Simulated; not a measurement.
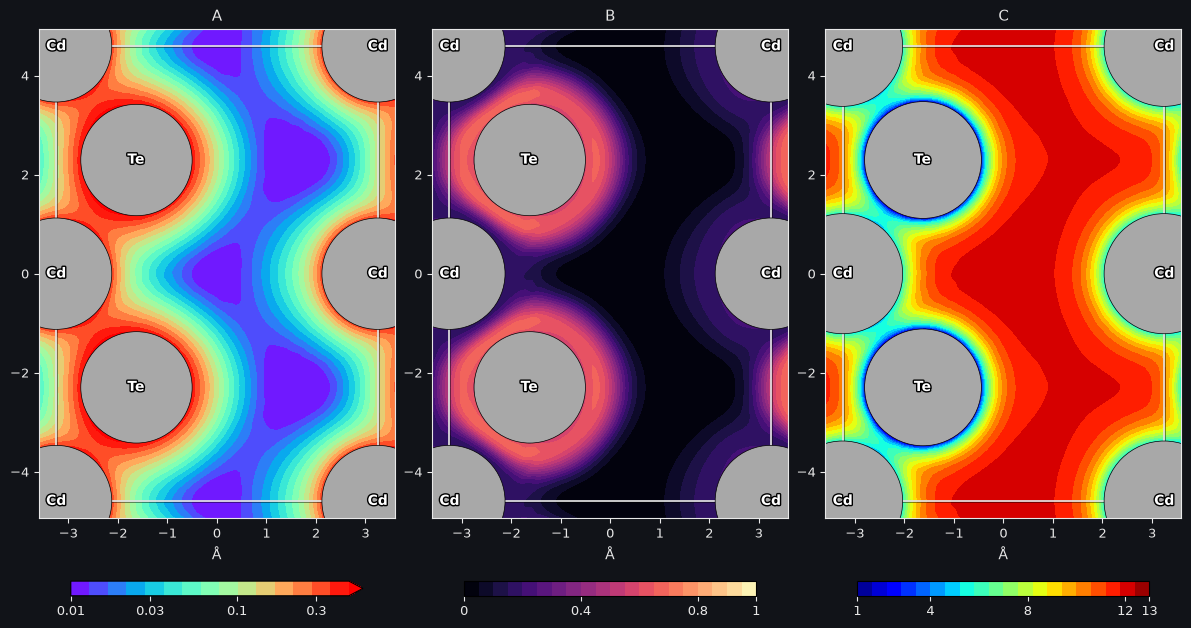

CdTe: 3 fields on the (110) plane of the conventional cell, with unlabelled colour scales. Grey discs cover the atomic cores.

Space group F-43m; a structure from a database of computed crystals, not necessarily the ambient phase.

The calculation used an electronic-structure code, DFT PBEsol, scalar-relativistic, plane waves, PAW.

Question: Which field does each panel show? The fields are: electron localisation function, electrostatic potential energy of an electron and valence pseudo-density.

Answer: Panel A: valence pseudo-density. Panel B: electron localisation function. Panel C: electrostatic potential energy of an electron (low next to the atoms, rising into the space between them). From the grid: Cd–Te (2.81 Å): the density is about 0.35 e/Å³ at the midpoint; the ELF is about 0.50 at the midpoint.

Run time: the PBEsol cell relaxation behind this (2 atoms in its input) took 4.3 s of wall time on 8 threads of Arm Neoverse V2, with a peak memory of 0.42 GiB. The host was shared, so the time is rough. The program was a development build.
